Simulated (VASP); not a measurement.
```xyz
14
Lattice="5.8610 0.0000 0.0000 0.0000 4.1444 0.0000 0.0000 0.0000 28.4331" Properties=species:S:1:pos:R:3 pbc="T T T"
In    2.9305    2.0722    7.9999
In    0.0000    0.0000   10.0721
In    2.9305    2.0722   12.1443
In    0.0000    0.0000   14.2165
In    2.9305    2.0722   16.2887
In    0.0000    0.0000   18.3609
In    2.9305    2.0722   20.4331
P     4.3957    0.0000    7.9999
P     1.4652    2.0722   10.0721
P     4.3957    0.0000   12.1443
P     1.4652    2.0722   14.2165
P     4.3957    0.0000   16.2887
P     1.4652    2.0722   18.3609
P     4.3957    0.0000   20.4331
```

Not relaxed (largest force 1.5 eV/Å).

All numbers below come from Kohn-Sham DFT of a periodic cell, PBEsol, VASP PAW PBE potentials, recommended in VASP.

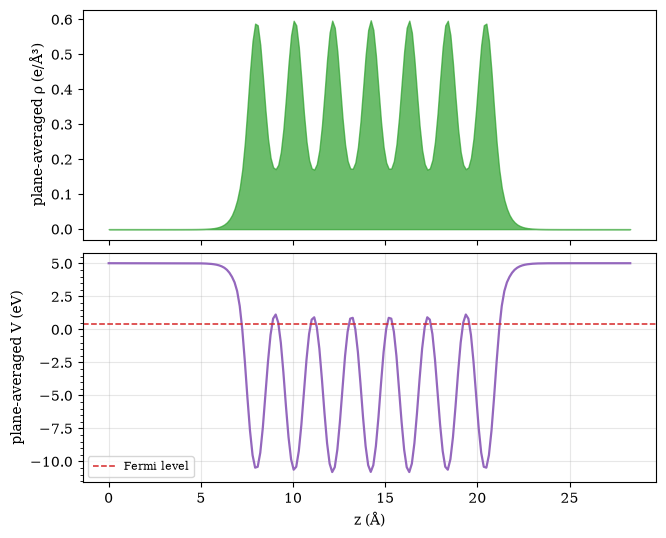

InP (slab). Plane average of the electrostatic potential energy of an electron and of the valence electron density across the slab.

Question: How far above the Fermi level of the calculation is the vacuum level?

Answer: 4.6 eV. The slab has a gap, so where the Fermi level lies in it, or at its edge, is a convention, and this isn't a work function in the metallic sense.

Question: What are the slab's thickness and the vacuum gap?

Answer: The outermost nuclei are 12.4 Å apart, in 7 atomic planes; the rest of the cell's height, 16.0 Å, is vacuum.

Timing: the VASP run behind this needed 8 min on 8 MPI ranks of AMD EPYC 7R43 (Zen 3). Command: `mpirun -np 8 vasp_std > vasp.out`. The host was shared with other jobs, which can slow a run.
